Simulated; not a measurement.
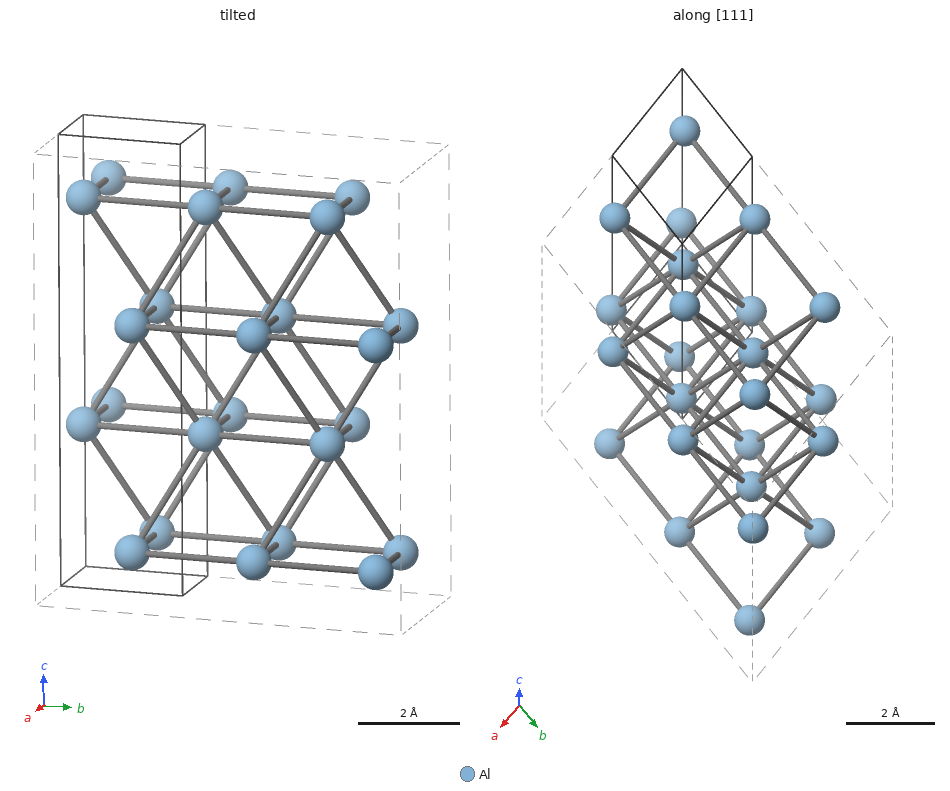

Ball-and-stick model, viewed slightly off an axis and along [111]. A 2×3×1 array of cells is drawn; the conventional unit cell has the solid edges.

Notes on the structure:

The element is aluminium. Space group: P-1 (No. 2). Lattice: primitive triclinic. The cell holds four atoms. Al sits among eight Al in a distorted cubic arrangement at about 2.7 to 2.9 Å. The bonds build a three-dimensional framework.

Origin of the cell: a structure listed in the Materials Project. The cell was then strained or its atoms displaced on purpose. The program was used for an electronic-structure calculation on it.

Time and hardware: the PBEsol single point behind this needed 15 s (wall time) on 2 threads of AMD EPYC 9R45 (Zen 5). Shared host; development build.
